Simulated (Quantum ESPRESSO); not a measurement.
# TiP (P6_3/mmc) in Quantum ESPRESSO: equation of state, part 2 of 2

Quantum ESPRESSO 7.5. The steps go on from the part before.

### 3 Single point, PBE, 18.15 Å³/atom

pw.in reads:

```
&CONTROL
  calculation = 'scf'
  prefix = 'pwscf'
  outdir = './tmp'
  pseudo_dir = './pseudo'
  tprnfor = .true.
  tstress = .true.
  disk_io = 'nowf'
/
&SYSTEM
  ibrav = 0
  nat = 4
  ntyp = 2
  ecutwfc = 55
  ecutrho = 440
  nbnd = 25
  occupations = 'smearing'
  smearing = 'fd'
  degauss = 0.00367493
/
&ELECTRONS
  conv_thr = 8d-10
  electron_maxstep = 120
  mixing_beta = 0.5
/
ATOMIC_SPECIES
Ti    47.8670 ti_pbe_v1.4.uspp.F.UPF
P     30.9738 P.pbe-n-rrkjus_psl.1.0.0.UPF
CELL_PARAMETERS angstrom
   4.1766881489    0.0000000000    0.0000000000
  -2.0883440744    3.6171180406    0.0000000000
   0.0000000000    0.0000000000    4.8050926328
ATOMIC_POSITIONS crystal
Ti     0.3333333333    0.6666666667    0.2500000000
Ti     0.6666666667    0.3333333333    0.7500000000
P      0.6666666667    0.3333333333    0.2500000000
P      0.3333333333    0.6666666667    0.7500000000
K_POINTS automatic
7 7 6 0 0 0
```

Potentials or basis: SSSP 1.3 efficiency PBE.

The run is started by

```console
$ OMP_NUM_THREADS=1 pw.x -in pw.in > pw.out
```

pw.out:

```text
This program is part of the open-source Quantum ESPRESSO suite
     for quantum simulation of materials; please cite
         "P. Giannozzi et al., J. Phys.:Condens. Matter 21 395502 (2009);
         "P. Giannozzi et al., J. Phys.:Condens. Matter 29 465901 (2017);
         "P. Giannozzi et al., J. Chem. Phys. 152 154105 (2020);
     in publications or presentations arising from this work. More details at

     Message from routine setup:
     using ibrav=0 with symmetry is DISCOURAGED, use correct ibrav instead

     G-vector sticks info
     --------------------
     sticks:   dense  smooth     PW     G-vecs:    dense   smooth      PW
     Sum        1891     955    271                76339    26977    4241

     Using Slab Decomposition

     bravais-lattice index     =            0
     lattice parameter (alat)  =       7.8928  a.u.
     unit-cell volume          =     489.8838 (a.u.)^3
     number of atoms/cell      =            4
     number of atomic types    =            2
     number of electrons       =        34.00
     number of Kohn-Sham states=           25
     kinetic-energy cutoff     =      55.0000  Ry
     charge density cutoff     =     440.0000  Ry
     scf convergence threshold =      8.0E-10
     mixing beta               =       0.5000
     number of iterations used =            8  plain     mixing
     Exchange-correlation= PBE
                           (   1   4   3   4   0   0   0)

     celldm(1)=   7.892797  celldm(2)=   0.000000  celldm(3)=   0.000000
     celldm(4)=   0.000000  celldm(5)=   0.000000  celldm(6)=   0.000000

     crystal axes: (cart. coord. in units of alat)
               a(1) = (   1.000000   0.000000   0.000000 )
               a(2) = (  -0.500000   0.866025   0.000000 )
               a(3) = (   0.000000   0.000000   1.150455 )

     reciprocal axes: (cart. coord. in units 2 pi/alat)
               b(1) = (  1.000000  0.577350 -0.000000 )
               b(2) = (  0.000000  1.154701  0.000000 )
               b(3) = (  0.000000 -0.000000  0.869221 )

     PseudoPot. # 1 for Ti read from file:
     ti_pbe_v1.4.uspp.F.UPF
     Pseudo is Ultrasoft + core correction, Zval = 12.0
     Generated by new atomic code, or converted to UPF format
     Using radial grid of  851 points,  6 beta functions with:
                l(1) =   0
                l(2) =   0
                l(3) =   1
                l(4) =   1
                l(5) =   2
[... 22 lines left out ...]

   Cartesian axes

     site n.     atom                  positions (alat units)
         1        Ti     tau(   1) = (  -0.0000000   0.5773503   0.2876138  )
         2        Ti     tau(   2) = (   0.5000000   0.2886751   0.8628414  )
         3        P      tau(   3) = (   0.5000000   0.2886751   0.2876138  )
         4        P      tau(   4) = (  -0.0000000   0.5773503   0.8628414  )

     number of k points=    32  Fermi-Dirac smearing, width (Ry)=  0.0037
                       cart. coord. in units 2pi/alat
        k(    1) = (   0.0000000   0.0000000   0.0000000), wk =   0.0068027
        k(    2) = (   0.0000000   0.0000000   0.1448702), wk =   0.0136054
        k(    3) = (   0.0000000   0.0000000   0.2897404), wk =   0.0136054
        k(    4) = (   0.0000000   0.0000000  -0.4346106), wk =   0.0068027
        k(    5) = (   0.0000000   0.1649572   0.0000000), wk =   0.0408163
        k(    6) = (   0.0000000   0.1649572   0.1448702), wk =   0.0816327
[... 24 lines left out ...]
        k(   31) = (   0.2857143   0.4948717   0.2897404), wk =   0.0816327
        k(   32) = (   0.2857143   0.4948717  -0.4346106), wk =   0.0408163

     Dense  grid:    76339 G-vectors     FFT dimensions: (  54,  54,  64)

     Smooth grid:    26977 G-vectors     FFT dimensions: (  40,  40,  48)

     Check: negative core charge=   -0.000003

     Initial potential from superposition of free atoms

     starting charge      31.9996, renormalised to      34.0000

     negative rho (up, down):  2.389E-03 0.000E+00
     Starting wfcs are   28 randomized atomic wfcs

     Self-consistent Calculation

     iteration #  1     ecut=    55.00 Ry     beta= 0.50
     Davidson diagonalization with overlap
     ethr =  1.00E-02,  avg # of iterations =  4.2

     negative rho (up, down):  2.942E-03 0.000E+00
[... 76 lines left out ...]
     iteration # 10     ecut=    55.00 Ry     beta= 0.50
     Davidson diagonalization with overlap
     ethr =  5.08E-11,  avg # of iterations =  2.5

     negative rho (up, down):  9.216E-04 0.000E+00

     End of self-consistent calculation

          k = 0.0000 0.0000 0.0000 (  3393 PWs)   bands (ev):

   -46.8871 -46.8670 -23.2243 -23.2243 -23.2154 -23.1727 -23.1727 -23.0894
    -1.9368   0.2659   6.0735   6.7158   6.7158   7.3270   7.3270   9.6545
     9.6545  10.2118  10.9806  11.6708  11.6708  13.1945  13.7571  13.7571
    14.6669
[... 213 lines left out ...]
   -46.8761 -46.8761 -23.2521 -23.2521 -23.2074 -23.2074 -23.1179 -23.1179
     0.0889   0.0889   4.9489   4.9489   6.5932   6.5932   7.6836   7.6836
    10.0679  10.0679  11.5883  11.5883  12.2050  12.2050  12.3835  12.3835
    15.5366

     the Fermi energy is    10.2541 ev

!    total energy              =    -266.86226194 Ry
     estimated scf accuracy    <          7.5E-10 Ry
     smearing contrib. (-TS)   =      -0.00207306 Ry
     internal energy E=F+TS    =    -266.86018888 Ry

     The total energy is F=E-TS. E is the sum of the following terms:
     one-electron contribution =    -116.66732369 Ry
     hartree contribution      =      69.19155100 Ry
     xc contribution           =     -45.11668738 Ry
     ewald contribution        =    -174.26772882 Ry

     convergence has been achieved in  10 iterations

     negative rho (up, down):  9.216E-04 0.000E+00

     Forces acting on atoms (cartesian axes, Ry/au):

     atom    1 type  1   force =     0.00000000    0.00000000   -0.00000000
     atom    2 type  1   force =    -0.00000000    0.00000000   -0.00000000
     atom    3 type  2   force =    -0.00000000   -0.00000000   -0.00000000
     atom    4 type  2   force =     0.00000000   -0.00000000    0.00000000

     Total force =     0.000000     Total SCF correction =     0.000000

     Computing stress (Cartesian axis) and pressure

     negative rho (up, down):  9.216E-04 0.000E+00
          total   stress  (Ry/bohr**3)                   (kbar)     P=       47.46
   0.00030666  -0.00000000   0.00000000           45.11       -0.00        0.00
  -0.00000000   0.00030666   0.00000000           -0.00       45.11        0.00
   0.00000000   0.00000000   0.00035461            0.00        0.00       52.17

=------------------------------------------------------------------------------=
   JOB DONE.
=------------------------------------------------------------------------------=
```

Wall time 38 s (1 thread of Intel Xeon 6975P-C (Granite Rapids), shared host); peak memory 0.35 GiB.

What came out:

| Quantity | Value |
| --- | --- |
| Free energy | -3630.8460 eV |
| Pressure | 4.7 GPa |
| Band gap on the k mesh | none (metal or under the smearing width) |

### 4 Single point, PBE, 18.53 Å³/atom

Edit pw.in of step 3 so:

```diff
@@ -29,5 +29,5 @@
 CELL_PARAMETERS angstrom
-   4.1766881489    0.0000000000    0.0000000000
-  -2.0883440744    3.6171180406    0.0000000000
-   0.0000000000    0.0000000000    4.8050926328
+   4.2054938050    0.0000000000    0.0000000000
+  -2.1027469025    3.6420644706    0.0000000000
+   0.0000000000    0.0000000000    4.8382322499
 ATOMIC_POSITIONS crystal
```

The run is started by

```console
$ OMP_NUM_THREADS=1 pw.x -in pw.in > pw.out
```

Wall time 42 s (1 thread of Intel Xeon 6975P-C (Granite Rapids), shared host); peak memory 0.36 GiB.

The run converged. Its results:

| Property | Result |
| --- | --- |
| Free energy | -3630.8791 eV |
| Pressure | 2.3 GPa |
| Band gap on the k mesh | none (metal or under the smearing width) |

### 5 Single point, PBE, 18.90 Å³/atom

Edit pw.in of step 4 so:

```diff
@@ -29,5 +29,5 @@
 CELL_PARAMETERS angstrom
-   4.2054938050    0.0000000000    0.0000000000
-  -2.1027469025    3.6420644706    0.0000000000
-   0.0000000000    0.0000000000    4.8382322499
+   4.2339101657    0.0000000000    0.0000000000
+  -2.1169550828    3.6666737608    0.0000000000
+   0.0000000000    0.0000000000    4.8709240000
 ATOMIC_POSITIONS crystal
```

The run is started by

```console
$ OMP_NUM_THREADS=1 pw.x -in pw.in > pw.out
```

Run time: 40 s. Hardware: 1 thread of Intel Xeon 6975P-C (Granite Rapids), shared host; peak memory 0.36 GiB.

The run converged. Its results:

* Free energy: -3630.8900 eV
* Pressure: 0.1 GPa
* Band gap on the k mesh: none (metal or under the smearing width)

### 6 Single point, PBE, 19.28 Å³/atom

Edit pw.in of step 5 so:

```diff
@@ -29,5 +29,5 @@
 CELL_PARAMETERS angstrom
-   4.2339101657    0.0000000000    0.0000000000
-  -2.1169550828    3.6666737608    0.0000000000
-   0.0000000000    0.0000000000    4.8709240000
+   4.2619501230    0.0000000000    0.0000000000
+  -2.1309750615    3.6909570762    0.0000000000
+   0.0000000000    0.0000000000    4.9031827149
 ATOMIC_POSITIONS crystal
```

Potentials or basis: SSSP 1.3 efficiency PBE.

The run is started by

```console
$ OMP_NUM_THREADS=1 pw.x -in pw.in > pw.out
```

Run time: 44 s. Hardware: 1 thread of Intel Xeon 6975P-C (Granite Rapids), shared host; peak memory 0.37 GiB.

The run converged. Its results:

```yaml
Free_energy: -3630.8811 eV
Pressure: -1.9 GPa
Band_gap_on_the_k_mesh: none (metal or under the smearing width)
```

### 7 Single point, PBE, 19.66 Å³/atom

Edit pw.in of step 6 so:

```diff
@@ -29,5 +29,5 @@
 CELL_PARAMETERS angstrom
-   4.2619501230    0.0000000000    0.0000000000
-  -2.1309750615    3.6909570762    0.0000000000
-   0.0000000000    0.0000000000    4.9031827149
+   4.2896258993    0.0000000000    0.0000000000
+  -2.1448129496    3.7149250015    0.0000000000
+   0.0000000000    0.0000000000    4.9350224559
 ATOMIC_POSITIONS crystal
```

The run is started by

```console
$ OMP_NUM_THREADS=1 pw.x -in pw.in > pw.out
```

Wall time 47 s (1 thread of Intel Xeon 6975P-C (Granite Rapids), shared host); peak memory 0.38 GiB.

Results (log left out):

- Free energy: -3630.8542 eV
- Pressure: -3.7 GPa
- Band gap on the k mesh: none (metal or under the smearing width)

### 8 Single point, PBE, 20.04 Å³/atom

Edit pw.in of step 7 so:

```diff
@@ -29,5 +29,5 @@
 CELL_PARAMETERS angstrom
-   4.2896258993    0.0000000000    0.0000000000
-  -2.1448129496    3.7149250015    0.0000000000
-   0.0000000000    0.0000000000    4.9350224559
+   4.3169490939    0.0000000000    0.0000000000
+  -2.1584745469    3.7385875822    0.0000000000
+   0.0000000000    0.0000000000    4.9664565674
 ATOMIC_POSITIONS crystal
```

The run is started by

```console
$ OMP_NUM_THREADS=1 pw.x -in pw.in > pw.out
```

It took 45 s on 1 thread of Intel Xeon 6975P-C (Granite Rapids), shared host; peak memory 0.38 GiB.

Results (log left out):

- Free energy: -3630.8109 eV
- Pressure: -5.4 GPa
- Band gap on the k mesh: none (metal or under the smearing width)

### 9 Equation of state, PBE

Potentials or basis: SSSP 1.3 efficiency PBE.

This step only gathers the single runs of the series.

What came out:

- Equilibrium volume: 18.92 Å³/atom
- Bulk modulus at fixed shape and positions: 105 GPa
- Pressure derivative of the bulk modulus: 4.0

Energy against volume, from the lowest point:
| volume (Å³/atom) | energy (meV/atom) |
| --- | --- |
| 17.770 | 25.34 |
| 18.148 | 11.00 |
| 18.526 | 2.75 |
| 18.905 | 0.00 |
| 19.283 | 2.23 |
| 19.661 | 8.97 |
| 20.039 | 19.78 |

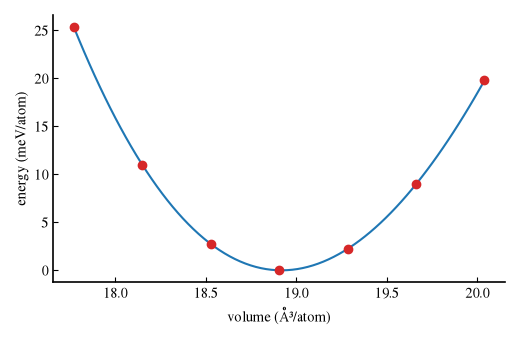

E(V) and its fit.

Caveat: the cell was scaled at fixed shape and fractional positions, which overstates the stiffness of a crystal with free parameters, most of all of layers and chains.
